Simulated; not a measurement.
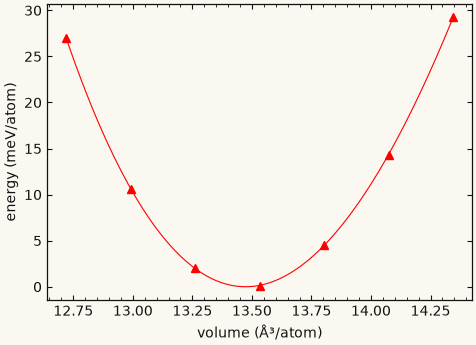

Plotted: energy against volume for LuN, space group Fm-3m (No. 225).

Structure:
```cif
data_structure
_symmetry_space_group_name_H-M 'P 1'
_symmetry_Int_Tables_number 1
_cell_length_a 3.3701
_cell_length_b 3.3701
_cell_length_c 3.3701
_cell_angle_alpha 60.000
_cell_angle_beta 60.000
_cell_angle_gamma 60.000
_cell_volume 27.06
loop_
_atom_site_label
_atom_site_type_symbol
_atom_site_fract_x
_atom_site_fract_y
_atom_site_fract_z
_atom_site_occupancy
Lu1 Lu 0.00000 0.00000 0.00000 1
N1 N 0.50000 0.50000 0.50000 1
```

Computed with an electronic-structure code: plane-wave DFT, no spin polarisation; energies at scaled volumes of the given cell, shape and fractions fixed, counted from the fit's minimum, third-order Birch-Murnaghan fit. Level: PBE0.

| setting | value |
| --- | --- |
| k mesh | 6×6×6 |
| occupations | Fermi–Dirac |
| smearing width | 0.05 eV |
| potentials | built-in PAW |
| wave cutoff | 420 eV |
| density cutoff | 1680 eV |

This calculation gives: equilibrium volume 13.47 Å³/atom and bulk modulus 186 GPa.

Now Lu is replaced by Y on all its sites, which gives YN in the same structure. How do these quantities change?

The equilibrium volume rises from 13.47 to 14.56 Å³/atom (+8.1 %) and the bulk modulus falls from 186 to 173 GPa (−7.0 %).

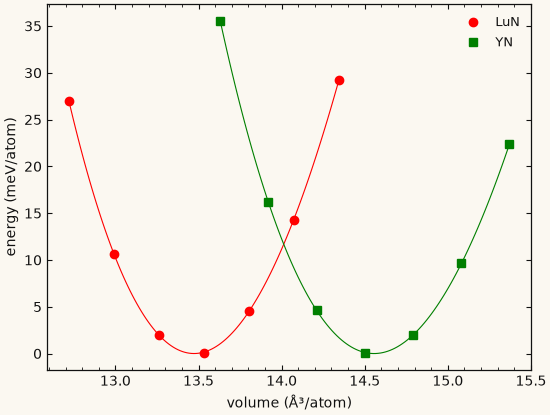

The two results together.

V0 and the bulk modulus come from third-order Birch–Murnaghan fits.

Cost: of two timed runs behind this (PBE0 equation of state; inputs of 2 atoms), the shorter needed 2.5 min of wall time and the longer 2.8 min, on 2 threads of AMD EPYC 7R13 (Zen 3) or Arm Neoverse V1. The hosts were shared with other jobs. The program was a development build.
